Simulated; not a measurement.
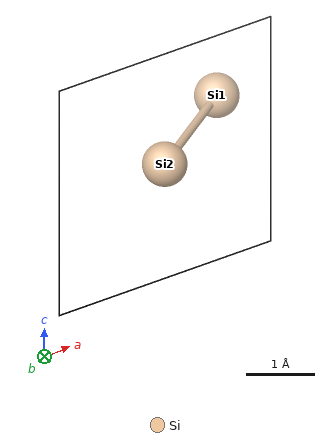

The structure as given in the input (ball-and-stick view of the cell of the calculation, along the b axis; atoms are numbered from 1 in the order of the input).

# Two runs on Si

System: Si (P-1, 2 atoms in the cell).
Method of the first run: DFT, LDA, PAW with the program's default frozen-core files, scalar-relativistic, no spin polarisation.

The structure derives from an entry of the Crystallography Open Database. Text and figures count atoms from 1; the logs count them from 0 in places.

### Input file, the first run
```yaml
crystal:
  lattice:
    - [0.0, 2.71356, 2.71356]
    - [2.71356, 0.0, 2.71356]
    - [2.71356, 2.71356, 0.0]
  atoms:
    - { symbol: Si, position: [0.74479063, 0.75596142, 0.73405312] }
    - { symbol: Si, position: [0.49871124, 0.48495309, 0.50893199] }
kpoints:
  mp_grid: { grid: [7, 7, 7] }
scf:
  occupations: { method: fermi_dirac, width: 0.05 }
hamiltonian:
  xc: lda
  pseudopotentials: { kind: paw }
output:
  forces: true
  stress: true
  efg: { contact_densities: true }
relax:
  f_tol: 0.01
  max_steps: 80
```

Command:
```bash
dft run input.yaml --threads 1 --pin off --max-ram 2048MiB --backend cpu --events-out ev --progress --plain --runs-dir out
```

Hardware: 1 thread of an Arm (aarch64) CPU, shared host.

### Output, shortened to warnings, some set-up lines, iterations and results (the first run)
```
Warning: output.stress: scf.convergence.dr2_threshold = 1e-7 eV (the SCF's general default) is looser than the 2e-10 eV advised for a printed stress (1e-10 eV for each atom of the cell: 2). What an SCF threshold leaves in a stress goes as its square root, and in the free energy as the threshold itself, and one threshold admits the most on a small cell: of the crystals measured, under no hybrid …
Basis set: ecut = 420 eV, 749 PW (Γ)
Symmetry: 2 space group operations
k-points: 172 of 343
Initial density: superposition of atomic densities (neutral atoms: chi_scale 0, normalization atom), corrected by the library's trained network
[...]
SCF iter   1: F=—  HF=-1217.231782 eV  |F-HF|=—  |Δ(HF+E_count)|=         —  Δρ=4.16e-3  dr2=4.11e-3  ethr=1.77e-3  ⟨swp⟩=6.2  Hψ=12394  notcnv=0
SCF iter   2: F=—  HF=-1217.231175 eV  |F-HF|=—  |Δ(HF+E_count)|=   6.07e-4  Δρ=1.93e-3  dr2=8.61e-4  ethr=5.13e-5  ⟨swp⟩=1.8  Hψ=2980  notcnv=0
SCF iter   3: F=—  HF=-1217.231013 eV  |F-HF|=—  |Δ(HF+E_count)|=   1.62e-4  Δρ=9.32e-5  dr2=3.32e-6  ethr=1.08e-5  ⟨swp⟩=1.3  Hψ=1548  notcnv=0
SCF iter   4: F=-1217.231012 eV  HF=-1217.231012 eV  |F-HF|=9.78e-8  |Δ(HF+E_count)|=   9.18e-7  Δρ=1.79e-5  dr2=1.52e-7  ethr=4.15e-8  ⟨swp⟩=2.2  Hψ=2080  notcnv=0
SCF iter   5: F=-1217.231012 eV  HF=-1217.231012 eV  |F-HF|=9.55e-10  |Δ(HF+E_count)|=   6.13e-8  Δρ=4.25e-6  dr2=3.85e-9  ethr=1.90e-9  ⟨swp⟩=2.5  Hψ=2106  notcnv=0
[... 12 lines ...]
relax step   3: F+E_penalty+E_count = -1217.28408860 eV  Δ(F+E_penalty+E_count) = -3.476e-3 eV  max|allowed force component| = 1.289e-3 eV/Å  Δτ_max = 0.0114 Å  (3 SCF iters, …
SCF iter   1: F=—  HF=-1217.284089 eV  |F-HF|=—  |Δ(HF+E_count)|=         —  Δρ=2.85e-5  dr2=1.67e-7  ethr=2.09e-9  ⟨swp⟩=1.0  Hψ=6882  notcnv=0
SCF iter   2: F=-1217.284089 eV  HF=-1217.284089 eV  |F-HF|=3.40e-9  |Δ(HF+E_count)|=   5.36e-9  Δρ=1.35e-5  dr2=3.28e-8  ethr=1.25e-9  ⟨swp⟩=3.0  Hψ=4805  notcnv=0
SCF 4 converged in 2 iterations: F = -1217.284089 eV  dr2 = 3.28e-8
relax step   4: F+E_penalty+E_count = -1217.28408861 eV  Δ(F+E_penalty+E_count) = -1.144e-8 eV  max|allowed force component| = 1.299e-3 eV/Å  Δτ_max = 0.0000 Å  (2 SCF iters, …
SCF converged after 2 iterations
Free energy (F): -1217.284089 eV
Harris-Foulkes:  -1217.284089 eV  (|F-HF|=3.40e-9)
Internal energy: -1217.283955 eV  (E = F + TS)
E sigma→0 (E₀):  -1217.284022 eV
Entropy (-TS):   -0.000134 eV (-0.067 meV/atom)
Fermi energy:    6.290580 eV
--- Per-component energies (eV) ---
  E_band       = 7.974195
  E_kinetic    = 81.047851
  E_local      = -56.793692  (includes V_loc(G=0)·N_el)
  E_nonlocal   = 54.061957
  E_hartree    = 14.877066
  E_xc         = -109.645255
  E_vxc        = -94.307094  (∫ρ·V_xc dr)
  E_paw        = -972.317992  (= ΣΔE_a)
  E_vpaw       = -5.789005  (= ΣTr[D̂ρ^β])
  E_aug_tail   = 0.000011  (compensation charges beyond the density's cutoff)
  E_ewald      = -228.682563
  E_core_change = 0.168661  (= ΣΔE_core)
  E_smearing   = -0.000134  (= −TS)
  E_closure    = -0.000000  (closes the sum)
  Σ components = -1217.284089   (vs F -1217.284089, Δ=0.00e0)
--- Forces (eV/Å), atoms counted from 1 ---
  atom   1  Si     0.00129863     0.00063072    -0.00101983
  atom   2  Si    -0.00129863    -0.00063072     0.00101983
  max |Σ_I F_I| component: 0.00e0 eV/Å
--- Stress (GPa, compression-positive) ---
       -1.283768      -0.002997       0.001984
       -0.002997      -1.283769       0.003625
        0.001984       0.003625      -1.283768
  P = ⅓ Tr σ = -1.2838 GPa (-12.838 kbar)
--- PAW observables at the nuclei: V_zz in 10²¹ V/m², potentials from the cell's mean, atoms counted from 1 ---
  atom   1  Si V_zz =    +0.001302   η = 0.4788   by run symmetry: allowed
            electrostatic potential = -1358.773836 V   contact ρ = 12691.991948 e/Å³
  atom   2  Si V_zz =    +0.001302   η = 0.4788   by run symmetry: allowed
            electrostatic potential = -1358.773836 V   contact ρ = 12691.991948 e/Å³
--- Relaxed structure (4 steps of the walk, 4 accepted, 0 SCFs on fresh bases) ---
  F+E_penalty+E_count = -1217.28408861 eV   max|allowed force component| = 1.299e-3 eV/Å
  atoms:
    - { symbol: Si, position: [0.7467627853891964, 0.7454595664061804, 0.7464720557423723] }
    - { symbol: Si, position: [0.4967390846108037, 0.4954549435938193, 0.49651305425762765] }
```

The input of the second run differs as follows (lines with − go, lines with + come):
```diff
-  occupations: { method: fermi_dirac, width: 0.05 }
+  occupations: { method: cold, width: 0.05 }
+  write_density: true
+  write_potential: true
+  elf: true
+  volumetric_format: npy
```

Predict how the results change.

The free energy of the second run is 0.01 meV per atom higher, which measures how much it depends on this numerical setting. The SCF takes 12 iterations over all geometry steps against 14.

### Output, shortened to warnings, some set-up lines, iterations and results (the second run)
```
Warning: output.stress: scf.convergence.dr2_threshold = 1e-7 eV (the SCF's general default) is looser than the 2e-10 eV advised for a printed stress (1e-10 eV for each atom of the cell: 2). What an SCF threshold leaves in a stress goes as its square root, and in the free energy as the threshold itself, and one threshold admits the most on a small cell: of the crystals measured, under no hybrid …
Basis set: ecut = 420 eV, 749 PW (Γ)
Symmetry: 2 space group operations
k-points: 172 of 343
Initial density: superposition of atomic densities (neutral atoms: chi_scale 0, normalization atom), corrected by the library's trained network
[...]
SCF iter   1: F=—  HF=-1217.231218 eV  |F-HF|=—  |Δ(HF+E_count)|=         —  Δρ=4.16e-3  dr2=4.11e-3  ethr=1.77e-3  ⟨swp⟩=6.2  Hψ=12394  notcnv=0
SCF iter   2: F=—  HF=-1217.230616 eV  |F-HF|=—  |Δ(HF+E_count)|=   6.03e-4  S|Δr|=    0.00e0  Δρ=1.93e-3  dr2=8.63e-4  ethr=5.13e-5  ⟨swp⟩=1.8  Hψ=2979  notcnv=0
SCF iter   3: F=—  HF=-1217.230454 eV  |F-HF|=—  |Δ(HF+E_count)|=   1.62e-4  S|Δr|=    0.00e0  Δρ=9.16e-5  dr2=3.22e-6  ethr=1.08e-5  ⟨swp⟩=1.3  Hψ=1547  notcnv=0
SCF iter   4: F=-1217.230453 eV  HF=-1217.230453 eV  |F-HF|=1.08e-7  |Δ(HF+E_count)|=   8.61e-7  S|Δr|=    0.00e0  Δρ=1.87e-5  dr2=1.68e-7  ethr=3.12e-8  ⟨swp⟩=9.2  Hψ=7661  …
SCF 1 converged in 4 iterations: F = -1217.230453 eV  dr2 = 1.68e-7
[... 10 lines ...]
relax step   3: F+E_penalty+E_count = -1217.28406433 eV  Δ(F+E_penalty+E_count) = -3.560e-3 eV  max|allowed force component| = 4.072e-3 eV/Å  Δτ_max = 0.0117 Å  (3 SCF iters, …
SCF iter   1: F=—  HF=-1217.284064 eV  |F-HF|=—  |Δ(HF+E_count)|=         —  Δρ=2.73e-5  dr2=1.54e-7  ethr=1.92e-9  ⟨swp⟩=1.0  Hψ=6882  notcnv=0
SCF iter   2: F=-1217.284064 eV  HF=-1217.284064 eV  |F-HF|=3.51e-9  |Δ(HF+E_count)|=   5.37e-9  S|Δr|=  1.23e-13  Δρ=1.29e-5  dr2=2.94e-8  ethr=1.25e-9  ⟨swp⟩=6.1  Hψ=6869  …
SCF 4 converged in 2 iterations: F = -1217.284064 eV  dr2 = 2.94e-8
relax step   4: F+E_penalty+E_count = -1217.28406435 eV  Δ(F+E_penalty+E_count) = -1.162e-8 eV  max|allowed force component| = 4.110e-3 eV/Å  Δτ_max = 0.0000 Å  (2 SCF iters, …
NSCF: frozen V_eff on 172 k-points
the band table was solved once a step of the walk had ended and its energy, with any forces and stress, was formed, with the checks that follow a solve (11917 applications of the Hamiltonian). They found nothing against the state; the energy, forces and stress were not computed again …
SCF converged after 2 iterations
Stability not checked: this state was not tested for a lower state beside it, because cold or Methfessel-Paxton smearing, or corrected tetrahedra, fill the levels in a way that the test cannot read (fill_not_monotonic; see scf.lower_state_search)
Free energy (F): -1217.284064 eV
F+E_penalty+E_count: -1217.284064 eV  (lagrangian_ev)
Harris-Foulkes:  -1217.284064 eV  (|F-HF|=3.51e-9)
Internal energy: -1217.284064 eV  (E = F + TS)
E sigma→0 (E₀):  -1217.284064 eV
Fermi energy:    6.340845 eV
Step filling:    the computed levels leave a gap of 0.4634 eV = 9.3 smearing widths at the electron count; against every level under it full and every level over it empty, smearing changes F+E_penalty+E_count by +1.28e-12 meV and its σ→0 estimate by -9.52e-11 meV
--- Per-component energies (eV) ---
  E_band       = 7.974909
  E_kinetic    = 81.048800
  E_local      = -56.795317  (includes V_loc(G=0)·N_el)
  E_nonlocal   = 54.062092
  E_hartree    = 14.877968
  E_xc         = -109.645491
  E_vxc        = -94.307425  (∫ρ·V_xc dr)
  E_paw        = -972.318227  (= ΣΔE_a)
  E_vpaw       = -5.789227  (= ΣTr[D̂ρ^β])
  E_aug_tail   = 0.000011  (compensation charges beyond the density's cutoff)
  E_ewald      = -228.682562
  E_core_change = 0.168661  (= ΣΔE_core)
  E_smearing   = 0.000000  (= −TS)
  E_closure    = -0.000000  (closes the sum)
  E_count      = -0.000000  (occupations off the electron count; not in F)
  Σ components = -1217.284064   (vs F -1217.284064, Δ=0.00e0)
--- Forces (eV/Å), atoms counted from 1 ---
  atom   1  Si     0.00050101    -0.00410963     0.00161670
  atom   2  Si    -0.00050101     0.00410963    -0.00161670
  max |Σ_I F_I| component: 0.00e0 eV/Å
--- Stress (GPa, compression-positive) ---
       -1.282143       0.004414      -0.011312
        0.004414      -1.282151       0.001355
       -0.011312       0.001355      -1.282144
  P = ⅓ Tr σ = -1.2821 GPa (-12.821 kbar)
--- PAW observables at the nuclei: V_zz in 10²¹ V/m², potentials from the cell's mean, atoms counted from 1 ---
  atom   1  Si V_zz =    +0.003171   η = 0.8550   by run symmetry: allowed
            electrostatic potential = -1358.774110 V   contact ρ = 12691.990451 e/Å³
  atom   2  Si V_zz =    +0.003171   η = 0.8550   by run symmetry: allowed
            electrostatic potential = -1358.774110 V   contact ρ = 12691.990451 e/Å³
[...]
```

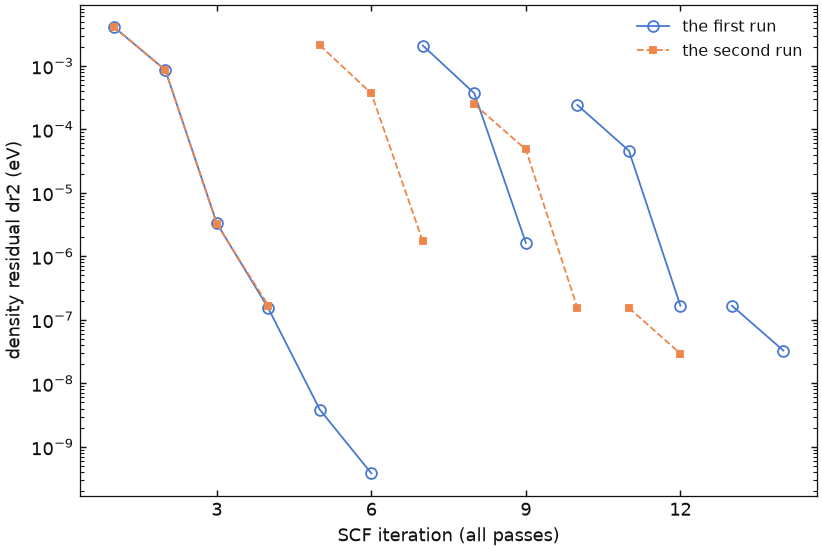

Convergence of the two runs: density residual dr2 against the SCF iteration. A break in a curve parts two SCF passes. The first run takes 14 iterations in all, and the second run takes 12.

### The two runs side by side

```tsv
quantity	the first run	the second run
outcome	converged	converged
free energy per atom (eV)	−608.6420	−608.6420
pressure (GPa)	−1.28	−1.28
largest force (eV/Å)	0.002	0.004
SCF iterations	14	12
irreducible k-points	172	172
gap on the mesh (eV)	–	0.46
wall time (shared host)	9 s	12 s
```

For both runs: Warnings: the SCF threshold is looser than advised for the printed stress.
